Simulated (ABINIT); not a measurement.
# Ti2Co (Fd-3m) in ABINIT: reference runs

How does Ti2Co come out in PBE? The cell is run as given.

Program: ABINIT 10.8.3 (patched build). These are calculated values, not measurements. Logs are shortened: lines on timing, memory, paths and dates and some standing lists are left out, and cuts for length are marked. The log counts tension as positive stress, the text compression.

## 1. The crystal as given

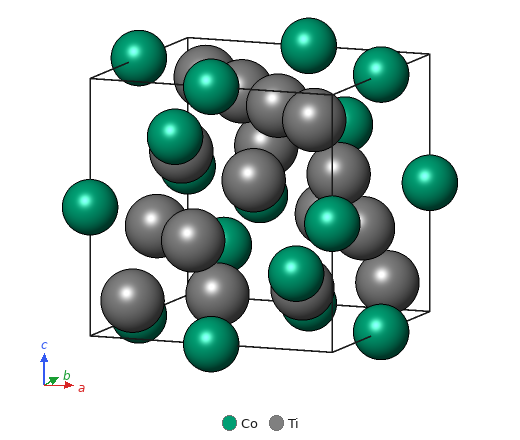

The structure, seen slightly off an axis (cobalt teal, titanium grey).

## 2. Single point, PBE, collinear spin, ferromagnetic start

File run.abi:

```
pp_dirpath "./"
pseudos "Co.GGA_PBE-JTH.xml, Ti.GGA_PBE-JTH.xml"

structure "poscar:POSCAR"
natom 6

ecut 707.496042 eV
pawecutdg 48.0
pawxcdev 0

kptopt 1
ngkpt 7 7 7
nshiftk 1
shiftk 0.0 0.0 0.0

ixc 11

nband 52
occopt 3
tsmear 0.00183747

nsppol 2
spinat
     0.0000000000     0.0000000000     2.0000000000
     0.0000000000     0.0000000000     2.0000000000
     0.0000000000     0.0000000000     1.0000000000
     0.0000000000     0.0000000000     1.0000000000
     0.0000000000     0.0000000000     1.0000000000
     0.0000000000     0.0000000000     1.0000000000

nstep 100
tolvrs 1.0e-9

iomode 3
prtwf 0
prteig 0
prtebands 0
enunit 2
prtden 1
prtvha 1
prtvclmb 1
prtpot 1
```

File POSCAR:

```
Ti2Co
1.0
    0.0000000000      3.3650000000      3.3650000000
    3.3650000000      0.0000000000      3.3650000000
    3.3650000000      3.3650000000      0.0000000000
Co Ti
2 4
Direct
    0.7500000000      0.7500000000      0.7500000000  Co
    0.5000000000      0.5000000000      0.5000000000  Co
    0.1250000000      0.6250000000      0.1250000000  Ti
    0.1250000000      0.1250000000      0.6250000000  Ti
    0.6250000000      0.1250000000      0.1250000000  Ti
    0.1250000000      0.1250000000      0.1250000000  Ti
```

Potentials or basis: JTH PAW PBE v2.0.

Started as:

```sh
$ mpirun --bind-to none -np 4 abinit run.abi > log 2>&1
```

run.abo:

```text
.Version 10.8.3 of ABINIT
 Symmetries : space group Fd -3 m (#227); Bravais cF (face-center cubic)
================================================================================
 Values of the parameters that define the memory need of the present run
     intxc =       0    ionmov =       0      iscf =      17    lmnmax =      18
     lnmax =       6     mgfft =      45  mpssoang =       3    mqgrid =    3001
     natom =       6  nloc_mem =       2    nspden =       2   nspinor =       1
    nsppol =       2      nsym =      48    n1xccc =       1    ntypat =       2
    occopt =       3   xclevel =       2
       mpw =        3278          nfft =       91125          nkpt =          20
Pmy_natom=         2
 PAW method is used; the additional fine FFT grid is defined by:
   mgfftf=        60    nfftf =    216000
================================================================================
================================================================================

--------------------------------------------------------------------------------
------------- Echo of variables that govern the present computation ------------
--------------------------------------------------------------------------------
 -outvars: echo values of preprocessed input variables --------
            acell      1.0000000000E+00  1.0000000000E+00  1.0000000000E+00 Bohr
              amu      5.89332000E+01  4.78800000E+01
             ecut      2.60000000E+01 Hartree
           enunit           2
              ixc          11
         kptrlatt        7    0    0      0    7    0      0    0    7
          kptrlen      6.29501796E+01
            natom           6
            nband          52
            ngfft          45      45      45
          ngfftdg          60      60      60
             nkpt          20
           nspden           2
           nsppol           2
            nstep         100
             nsym          48
           ntypat           2
           occopt           3
        pawecutdg      4.80000000E+01 Hartree
         pawxcdev           0
        prtebands           0
           prteig           0
           prtpot           1
         prtvclmb           1
           prtvha           1
            prtwf           0
            rprim      0.0000000000E+00  6.3589284137E+00  6.3589284137E+00
                       6.3589284137E+00  0.0000000000E+00  6.3589284137E+00
                       6.3589284137E+00  6.3589284137E+00  0.0000000000E+00
          spgroup         227
           spinat      0.0000000000E+00  0.0000000000E+00  2.0000000000E+00
                       0.0000000000E+00  0.0000000000E+00  2.0000000000E+00
                       0.0000000000E+00  0.0000000000E+00  1.0000000000E+00
                       0.0000000000E+00  0.0000000000E+00  1.0000000000E+00
                       0.0000000000E+00  0.0000000000E+00  1.0000000000E+00
                       0.0000000000E+00  0.0000000000E+00  1.0000000000E+00
           tolvrs      1.00000000E-09
           tsmear      1.83747000E-03 Hartree
            typat      1  1  2  2  2  2
           useylm           1
           xangst      5.0475000000E+00  5.0475000000E+00  5.0475000000E+00
                       3.3650000000E+00  3.3650000000E+00  3.3650000000E+00
                       2.5237500000E+00  8.4125000000E-01  2.5237500000E+00
                       2.5237500000E+00  2.5237500000E+00  8.4125000000E-01
                       8.4125000000E-01  2.5237500000E+00  2.5237500000E+00
                       8.4125000000E-01  8.4125000000E-01  8.4125000000E-01
            xcart      9.5383926205E+00  9.5383926205E+00  9.5383926205E+00
                       6.3589284137E+00  6.3589284137E+00  6.3589284137E+00
                       4.7691963103E+00  1.5897321034E+00  4.7691963103E+00
                       4.7691963103E+00  4.7691963103E+00  1.5897321034E+00
                       1.5897321034E+00  4.7691963103E+00  4.7691963103E+00
                       1.5897321034E+00  1.5897321034E+00  1.5897321034E+00
             xred      7.5000000000E-01  7.5000000000E-01  7.5000000000E-01
                       5.0000000000E-01  5.0000000000E-01  5.0000000000E-01
                       1.2500000000E-01  6.2500000000E-01  1.2500000000E-01
                       1.2500000000E-01  1.2500000000E-01  6.2500000000E-01
                       6.2500000000E-01  1.2500000000E-01  1.2500000000E-01
[... 225 lines left out ...]
   0.33277    0.33277    0.34826    0.34826    0.34826    0.35204    0.35204    0.39226
   0.39226    0.39226    0.39330    0.39330    0.54308    0.54308    0.54308    0.55322
   0.55322    0.55322    0.55841    0.56212
      occupation numbers for kpt#   1
   1.00000    1.00000    1.00000    1.00000    1.00000    1.00000    1.00000    1.00000
   1.00000    1.00000    1.00000    1.00000    1.00000    1.00000    1.00000    1.00000
   1.00000    1.00000    1.00000    1.00000    1.00000    1.00000    1.00000    1.00000
   1.00000    1.00000    1.00000    1.00000    1.00000    1.00000    1.00000    1.00000
   1.00000    1.00000    1.00000    1.00000    1.00000    1.00000    1.00000    0.89070
   0.89070    0.89070    0.82258    0.82258    0.00000    0.00000    0.00000    0.00000
   0.00000    0.00000    0.00000    0.00000
 prteigrs : prtvol=0 or 1, do not print more k-points.

 Eigenvalues (hartree) for nkpt=  20  k points, SPIN DOWN:
 kpt#   1, nband= 52, wtk=  0.00292, kpt=  0.0000  0.0000  0.0000 (reduced coord)
  -3.06549   -3.06535   -1.71602   -1.71602   -1.71602   -1.71543   -1.71543   -1.71543
  -1.67116   -1.64483   -1.64483   -1.64483   -0.86500   -0.81285   -0.81285   -0.81285
  -0.79594   -0.79594   -0.75668   -0.75668   -0.75668   -0.74747   -0.74747   -0.74747
   0.15492    0.23680    0.30245    0.30245    0.30245    0.31258    0.31258    0.31258
   0.34624    0.34624    0.36102    0.36102    0.36616    0.36616    0.36616    0.40246
   0.40246    0.40479    0.40479    0.40479    0.54179    0.54179    0.54179    0.55377
   0.55377    0.55377    0.56029    0.56142
      occupation numbers for kpt#   1
   1.00000    1.00000    1.00000    1.00000    1.00000    1.00000    1.00000    1.00000
   1.00000    1.00000    1.00000    1.00000    1.00000    1.00000    1.00000    1.00000
   1.00000    1.00000    1.00000    1.00000    1.00000    1.00000    1.00000    1.00000
   1.00000    1.00000    1.00000    1.00000    1.00000    1.00000    1.00000    1.00000
   1.00000    1.00000    1.00000    1.00000    1.00000    1.00000    1.00000    0.03074
   0.03074    0.00882    0.00882    0.00882    0.00000    0.00000    0.00000    0.00000
   0.00000    0.00000    0.00000    0.00000
 prteigrs : prtvol=0 or 1, do not print more k-points.

 Fermi (or HOMO) energy (eV) =  10.77896   Average Vxc (eV)= -12.25419
 Eigenvalues (   eV  ) for nkpt=  20  k points, SPIN UP:
 kpt#   1, nband= 52, wtk=  0.00292, kpt=  0.0000  0.0000  0.0000 (reduced coord)
 -84.05289  -84.04903  -47.31555  -47.31555  -47.31555  -47.30006  -47.30006  -47.30006
 -45.48974  -44.77151  -44.77151  -44.77151  -23.57814  -22.13185  -22.13185  -22.13185
 -21.66238  -21.66238  -20.59141  -20.59141  -20.59141  -20.36483  -20.36483  -20.36483
   4.23435    6.41117    8.08707    8.08707    8.08707    8.44921    8.44921    8.44921
   9.05512    9.05512    9.47658    9.47658    9.47658    9.57938    9.57938   10.67407
  10.67407   10.67407   10.70227   10.70227   14.77794   14.77794   14.77794   15.05375
  15.05375   15.05393   15.19498   15.29608
 prteigrs : prtvol=0 or 1, do not print more k-points.

 Eigenvalues (   eV  ) for nkpt=  20  k points, SPIN DOWN:
 kpt#   1, nband= 52, wtk=  0.00292, kpt=  0.0000  0.0000  0.0000 (reduced coord)
 -83.41632  -83.41235  -46.69526  -46.69526  -46.69526  -46.67927  -46.67927  -46.67927
 -45.47459  -44.75797  -44.75797  -44.75797  -23.53775  -22.11884  -22.11884  -22.11884
 -21.65873  -21.65873  -20.59038  -20.59038  -20.59038  -20.33978  -20.33978  -20.33978
   4.21558    6.44352    8.23009    8.23009    8.23009    8.50566    8.50566    8.50566
   9.42155    9.42155    9.82394    9.82394    9.96359    9.96359    9.96359   10.95151
  10.95151   11.01503   11.01503   11.01503   14.74280   14.74280   14.74280   15.06882
  15.06883   15.06885   15.24617   15.27694
 prteigrs : prtvol=0 or 1, do not print more k-points.

--- !EnergyTerms
iteration_state     : {dtset: 1, }
comment             : Components of total free energy in Hartree
kinetic             :  5.57514236331708E+01
hartree             :  1.18202172869165E+02
xc                  : -1.95794306592993E+01
Ewald energy        : -3.72814765608643E+02
psp_core            :  2.10833501551855E+01
local_psp           : -3.80261483079476E+02
PAW spherical_terms :  5.03327720327227E+01
internal            : -5.27285960657175E+02
'-kT*entropy'       : -2.54010031638753E-03
total_energy        : -5.27288500757491E+02
total_energy_eV     : -1.43482510571763E+04
...

--- !EnergyTermsDC
iteration_state     : {dtset: 1, }
comment             : '"Double-counting" decomposition of free energy'
band_energy         : -5.37395358702290E+01
Ewald energy        : -3.72814765608643E+02
psp_core            :  2.10833501551855E+01
xc_dc               : -1.14677274609596E+02
PAW spherical_terms : -7.13773311145837E+00
internal            : -5.27285959044741E+02
'-kT*entropy'       : -2.54010031638753E-03
total_energy_dc     : -5.27288499145057E+02
total_energy_dc_eV  : -1.43482510132998E+04
...

--- !EnergyTermsWithPAWCore
iteration_state     : {dtset: 1, }
comment             : 'Components of total free energy, including PAW core contributions'
Total energy        : -6.20201123804076E+03
Total energy DC     : -6.20201123642832E+03
Total energy (eV)   : -1.68765323300242E+05
Total energy DC (eV): -1.68765323256365E+05
...

 Cartesian components of stress tensor (hartree/bohr^3)
  sigma(1 1)= -8.15087485E-04  sigma(3 2)=  0.00000000E+00
  sigma(2 2)= -8.15087485E-04  sigma(3 1)=  0.00000000E+00
  sigma(3 3)= -8.15087485E-04  sigma(2 1)=  0.00000000E+00

-Cartesian components of stress tensor (GPa)         [Pressure=  2.3981E+01 GPa]
- sigma(1 1)= -2.39807017E+01  sigma(3 2)=  0.00000000E+00
- sigma(2 2)= -2.39807017E+01  sigma(3 1)=  0.00000000E+00
- sigma(3 3)= -2.39807017E+01  sigma(2 1)=  0.00000000E+00

== END DATASET(S) ==============================================================
================================================================================

 -outvars: echo values of variables after computation  --------
            acell      1.0000000000E+00  1.0000000000E+00  1.0000000000E+00 Bohr
           etotal     -5.2728849915E+02
            fcart      2.0951618434E-30 -3.6389653069E-30  7.7190173177E-31
                      -1.2129884356E-30  9.9244508370E-31  1.1027167597E-31
                      -2.2054335193E-31  6.6163005580E-31 -2.2054335193E-31
                      -2.2054335193E-31  6.6163005580E-31 -2.2054335193E-31
                      -2.2054335193E-31  6.6163005580E-31 -2.2054335193E-31
                      -2.2054335193E-31  6.6163005580E-31 -2.2054335193E-31
            rprim      0.0000000000E+00  6.3589284137E+00  6.3589284137E+00
                       6.3589284137E+00  0.0000000000E+00  6.3589284137E+00
                       6.3589284137E+00  6.3589284137E+00  0.0000000000E+00
           strten     -8.1508748513E-04 -8.1508748513E-04 -8.1508748513E-04
                       0.0000000000E+00  0.0000000000E+00  0.0000000000E+00
           xangst      5.0475000000E+00  5.0475000000E+00  5.0475000000E+00
                       3.3650000000E+00  3.3650000000E+00  3.3650000000E+00
                       2.5237500000E+00  8.4125000000E-01  2.5237500000E+00
                       2.5237500000E+00  2.5237500000E+00  8.4125000000E-01
                       8.4125000000E-01  2.5237500000E+00  2.5237500000E+00
                       8.4125000000E-01  8.4125000000E-01  8.4125000000E-01
             xred      7.5000000000E-01  7.5000000000E-01  7.5000000000E-01
                       5.0000000000E-01  5.0000000000E-01  5.0000000000E-01
                       1.2500000000E-01  6.2500000000E-01  1.2500000000E-01
                       1.2500000000E-01  1.2500000000E-01  6.2500000000E-01
                       6.2500000000E-01  1.2500000000E-01  1.2500000000E-01
                       1.2500000000E-01  1.2500000000E-01  1.2500000000E-01
 Calculation completed.
```

It took 5.5 min on 4 MPI ranks of Arm Neoverse V2, shared host; peak memory 1 GiB.

What came out:

```yaml
Free_energy: -14348.2510 eV
Pressure: 24.0 GPa
Band_gap_on_the_k_mesh: none (metal or under the smearing width)
Net_moment: 1.03 μB per cell
Site_moments: Co +0.54; Ti +0.01 μB
```

Levels at points of the mesh, in eV from the Fermi level:
Spin up:
```tsv
k point	band 40	band 41	band 42	band 43	band 44	band 45
(0.00, 0.00, 0.00)	-0.10	-0.10	-0.10	-0.08	-0.08	4.00
```
Spin down:
| k point | band 37 | band 38 | band 39 | band 40 | band 41 | band 42 | band 43 | band 44 |
| --- | --- | --- | --- | --- | --- | --- | --- | --- |
| (0.00, 0.00, 0.00) | -0.82 | -0.82 | -0.82 | 0.17 | 0.17 | 0.24 | 0.24 | 0.24 |

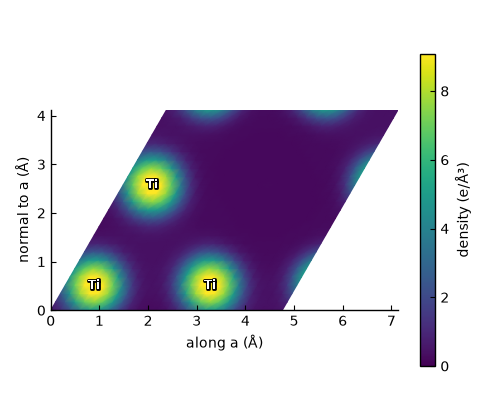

Electron density as the program wrote it (valence pseudo-density with compensation charges) in the ac plane at y = 0.125 (fractional), which holds Ti.

Caveat: small starting moments can end in a higher magnetic state in this program; so large a pressure means that the cell lies far from this level's equilibrium, or that cutoff or potentials fall short; the atomic spheres overlap.

(Continued in part 2 of 2.)
